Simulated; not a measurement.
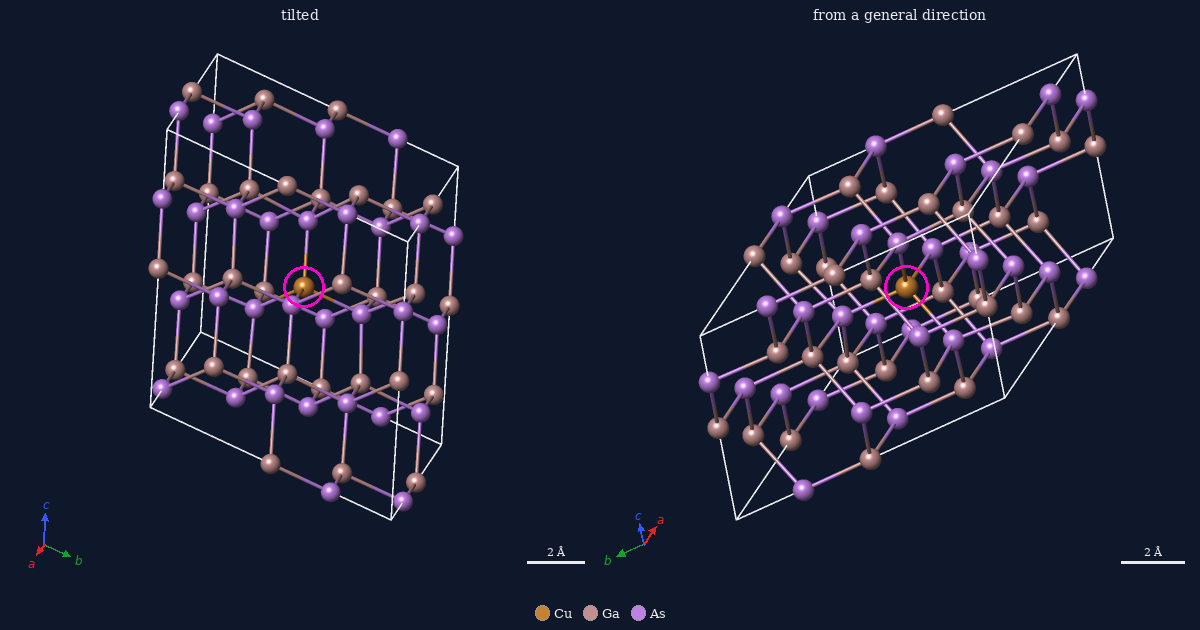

Drawn in the ball-and-stick manner and seen slightly off an axis and from a general direction. The wireframe shows the supercell. The host is GaAs, in a cell of 32 sites, and the cell carries a charge of -1. A ring marks the defect's site.

How does this supercell depart from the perfect host?

Copper on a gallium site (a substitutional impurity). It is bonded to four As in a tetrahedral arrangement at about 2.3 Å.

Electronic-structure method: DFT PBEsol, scalar-relativistic, plane waves, PAW. Parameters: a 420 eV plane-wave basis, a 3×3×3 k-point grid, Gaussian smearing of 0.02 eV, collinear spins.

Is a magnetic moment found?

No net moment.

The atoms were relaxed in the host's cell with DFT PBEsol, scalar-relativistic, plane waves, PAW.

Cost: the PBEsol relaxation behind this (32 atoms in its input) needed 4.7 min of wall time on 4 threads of AMD EPYC 9R45 (Zen 5), with a peak memory of 6.2 GiB. The machine was shared, and the program was a development build.
